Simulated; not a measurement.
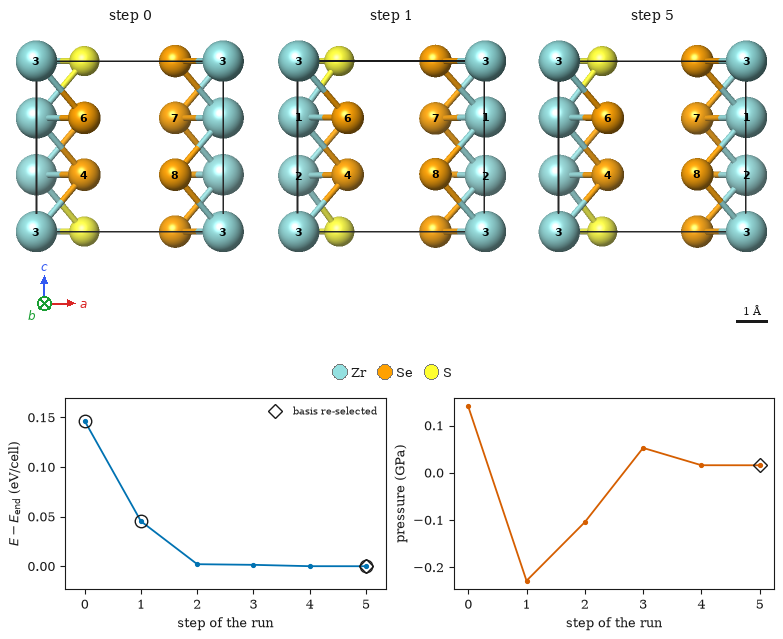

Frames of a relaxation of crystalline Zr3Se5S (set up in P31m), marked on the history of the run. Style: ball-and-stick. Shown: the cell of the calculation, along the b axis.

Case: 5 of 6 S sites taken by Se, cell and atoms relaxed.

Level of theory: DFT PBEsol, scalar-relativistic, plane waves, PAW. (plane-wave cutoff 420 eV; k-point mesh 6 × 6 × 6; occupations gaussian; smearing width 0.1 eV; no spin polarisation; cell and atoms relaxed; force threshold 0.015 eV/Å; at most 60 steps)

Question: Describe the path.

Answer: The energy falls by 0.146 eV per cell of the calculation in 4 accepted moves (5 points after the start). Largest force component: 1.2 eV/Å at the start, 0.0069 eV/Å at the end. The pressure goes from 0.14 to 0.02 GPa. The SCF was repeated once at an unchanged geometry on a basis and grid sized afresh for the cell, which shifted the energy by less than 0.05 meV per cell of the calculation at most. The S atom moves most relative to the cell: 0.14 Å along −a. By element the largest moves are S 0.14 Å, Se 0.04 Å, Zr 0.03 Å. The volume changes by +0.2 %, with a 6.099 → 6.115 Å (+0.3 %), b = c 6.430 → 6.427 Å (0.0 %). Among the contacts that change: S–Zr 2.654 → 2.543 Å, Se–Zr 2.654 → 2.675 Å. Among the angles between lasting bonds that change: Zr–S–Zr 88.8° → 92.5°, S–Zr–Se 180.0° → 176.7°, Zr–Se–Zr 88.8° → 86.7°. The space group stays P31m (No. 157). From step 0 to 1: the S atom moves most (0.20 Å), energy −0.101 eV per cell of the calculation. From step 1 to 5: the S atom moves most (0.06 Å), volume +0.1 %, energy −45.3 meV per cell of the calculation.

Limits of the set-up: layers or molecules are held without a dispersion correction, so any spacing between them is unreliable.

The PBEsol cell relaxation behind this (9 atoms in its input) took 1.8 min of wall time on 2 threads of virtual AMD Turin (Zen 5), with a peak memory of 0.83 GiB. Command: `dft run input.yaml --threads 2 --pin off --max-ram 5120MiB --backend cpu --events-out ev --progress --plain --runs-dir out`. The host was shared, and the program was a development build.
